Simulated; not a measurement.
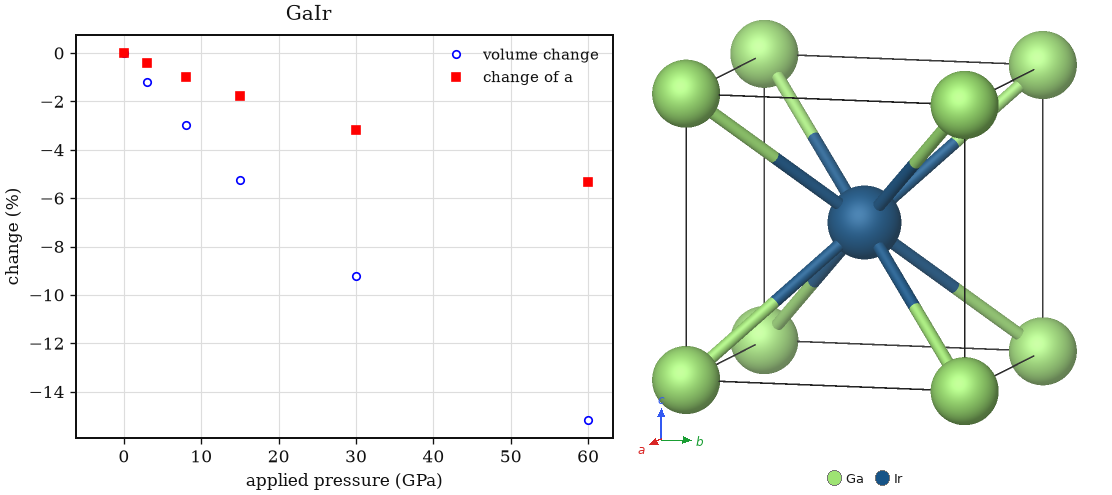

The figure shows the volume change and change of a against applied pressure for GaIr, space group Pm-3m (No. 221). The conventional cell is drawn beside the plot.

Cell as given: a = 3.019 Å, b = 3.019 Å, c = 3.019 Å, α = 90.00°, β = 90.00°, γ = 90.00°; 2 atoms.

Computed with an electronic-structure code: volume, enthalpy and cell of a crystal along a series of hydrostatic pressures at zero temperature, keeping its symmetry; changes are against the given cell; the k mesh follows the cell and the gap; plane waves with PAW datasets, Γ-centred k mesh. Level: PBEsol, no spin polarisation.

| setting | value |
| --- | --- |
| wave cutoff | 420 eV |
| occupations | Gaussian |
| k mesh at zero pressure | 14×14×14 |
| smearing width at zero pressure | 0.1 eV |

The change of b equals the change of a; the change of c equals the change of a.

The point at applied pressure −3 GPa is left out of the plot. What does the calculation give there?

```json
{"applied pressure (GPa)": "-3", "volume change (%)": "1.30", "change of a (%)": "0.43"}
```

Run times: 7 timed runs behind this (inputs of 2 atoms) took 14 to 24 s of wall time each (median 15 s), on one thread of Arm Neoverse V1. Of these: PBEsol cell relaxation, 21 s. The hosts were shared, and the program was a development build.
